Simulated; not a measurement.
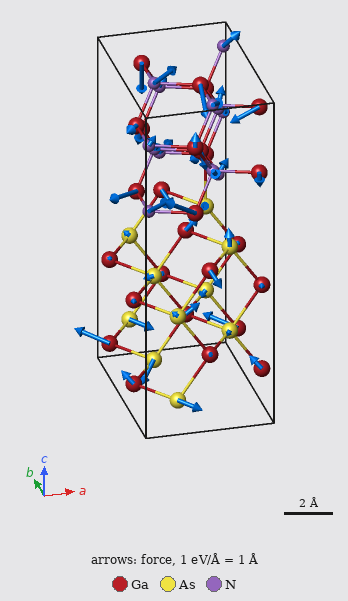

Starting geometry of an interface cell of composition Ga$_{5}$As$_{2}$N$_{3}$ with the computed forces as blue arrows. The picture is a ball-and-stick view of the cell of the calculation (origin shifted), seen from a free direction.

Case: film shifted by (0, 0) in the plane.

Level of theory: DFT LDA, scalar-relativistic, plane waves, PAW.

Input file:
```yaml
crystal:
  lattice:
    - [5.6033815918, 0.0, 0.0]
    - [0.0, 7.9243782423, 0.0]
    - [0.0, 0.0, 15.1342109254]
  atoms:
    - { symbol: Ga, position: [0.5, 0.75, 0.0330377317] }
    - { symbol: Ga, position: [0.5, 0.25, 0.0330377317] }
    - { symbol: As, position: [0.75, 1.0, 0.0330377317] }
    - { symbol: As, position: [0.75, 0.5, 0.0330377317] }
    - { symbol: Ga, position: [1.0, 1.0, 0.1639394728] }
    - { symbol: Ga, position: [1.0, 0.5, 0.1639394728] }
    - { symbol: As, position: [1.25, 1.25, 0.1639394728] }
    - { symbol: As, position: [1.25, 0.75, 0.1639394728] }
    - { symbol: Ga, position: [1.5, 1.25, 0.2948412139] }
    - { symbol: Ga, position: [1.5, 0.75, 0.2948412139] }
    - { symbol: As, position: [1.75, 1.5, 0.2948412139] }
    - { symbol: As, position: [1.75, 1.0, 0.2948412139] }
    - { symbol: Ga, position: [2.0, 1.5, 0.425742955] }
    - { symbol: Ga, position: [2.0, 1.0, 0.425742955] }
    - { symbol: As, position: [2.25, 1.75, 0.425742955] }
    - { symbol: As, position: [2.25, 1.25, 0.425742955] }
    - { symbol: Ga, position: [2.25, 1.25, 0.5882886161] }
    - { symbol: Ga, position: [2.5833333333, 0.9166666667, 0.5882886161] }
    - { symbol: Ga, position: [1.9166666667, 0.5833333333, 0.5882886161] }
    - { symbol: "N", position: [2.2534596552, 1.0017295104, 0.588288595] }
    - { symbol: "N", position: [2.5867929886, 0.6683961771, 0.588288595] }
    - { symbol: "N", position: [1.9201263219, 1.3350628438, 0.588288595] }
    - { symbol: Ga, position: [2.4166674074, 1.5833332301, 0.6909462516] }
    - { symbol: Ga, position: [2.7500007408, 1.2499998967, 0.6909462516] }
    - { symbol: Ga, position: [2.0833340741, 0.9166665634, 0.6909462516] }
    - { symbol: "N", position: [2.4201270627, 1.3350627405, 0.6909462305] }
    - { symbol: "N", position: [2.753460396, 1.0017294072, 0.6909462305] }
    - { symbol: "N", position: [2.0867937294, 1.6683960738, 0.6909462305] }
    - { symbol: Ga, position: [2.5833348149, 1.9166664602, 0.793603887] }
    - { symbol: Ga, position: [2.9166681482, 1.5833331268, 0.793603887] }
    - { symbol: Ga, position: [2.2500014815, 1.2499997935, 0.793603887] }
    - { symbol: "N", position: [2.5867944701, 1.6683959706, 0.7936038659] }
    - { symbol: "N", position: [2.9201278035, 1.3350626372, 0.7936038659] }
    - { symbol: "N", position: [2.2534611368, 2.0017293039, 0.7936038659] }
    - { symbol: Ga, position: [2.7500022223, 2.2499996902, 0.8962615225] }
    - { symbol: Ga, position: [3.0833355557, 1.9166663569, 0.8962615225] }
    - { symbol: Ga, position: [2.416668889, 1.5833330236, 0.8962615225] }
    - { symbol: "N", position: [2.7534618776, 2.0017292007, 0.8962615014] }
    - { symbol: "N", position: [3.0867952109, 1.6683958673, 0.8962615014] }
    - { symbol: "N", position: [2.4201285442, 2.335062534, 0.8962615014] }
basis:
  ecutwfc: 420
kpoints:
  mp_grid: { grid: [6, 5, 2] }
hamiltonian:
  xc: lda
scf:
  occupations: { method: gaussian, width: 0.05 }
output:
  forces: true
  stress: true
  eigenvalues: true
  populations: true
  write_density: true
  write_potential: true
  elf: true
  volumetric_format: npy
relax:
  adjacent_minimum: "off"
  f_tol: 0.02
  max_steps: 70
  cell: { fix: [a, b, gamma, alpha, beta], stress_tol: 0.15 }
```

Run as
```bash
dft run input.yaml --threads 8 --pin off --max-ram 20480MiB --backend cpu --events-out ev --progress --plain --runs-dir out
```

Q: What follows when this structure is relaxed?

A: It isn't relaxed: the largest force vector, on Ga atoms, is 2.09 eV/Å. The final displacements have little in common with the starting forces (cosine between the two patterns 0.28). The largest move relative to the cell is that of Ga14, 0.91 Å roughly along [3 −1 1]. Largest moves by element: Ga 0.91 Å, As 0.78 Å, N 0.40 Å. Cell: a unchanged at 5.603 Å, b unchanged at 7.924 Å, c 15.134 → 14.498 Å (−4.2 %). Volume −4.2 %. Among the contacts that change: Ga14–N20 2.841 → 2.054 Å, As15–Ga19 3.359 → 2.579 Å, Ga13–N22 2.821 → 2.053 Å, As12–Ga14 2.426 → 2.878 Å. New near contacts form: As15–Ga19 (3.36 → 2.58 Å), Ga13–N22 (2.82 → 2.05 Å), Ga14–N20 (2.84 → 2.05 Å). Among the angles between lasting bonds that change: As15–Ga14–As16 109.5° → 143.0°, As3–N38–Ga29 142.4° → 114.7°, Ga5–As3–N38 144.2° → 118.0°. After 13 accepted moves (17 points after the start) the energy has fallen by 3.641 eV per cell of the calculation. Largest force component: 1.9 eV/Å at the start, 0.012 eV/Å at the end. The pressure goes from −3.85 to −1.00 GPa. The line search rejected the trial steps at points 7, 12, 14 of the run, counted from 0. At 1 point the geometry stayed and the basis and grid were re-selected for the new cell (energy shift of 36.0 meV per cell of the calculation at most each time). Cost: 53 min on 8 threads of Intel(R) Xeon(R) Processor @ 2.70GHz (shared host), peak memory 8.4 GiB.
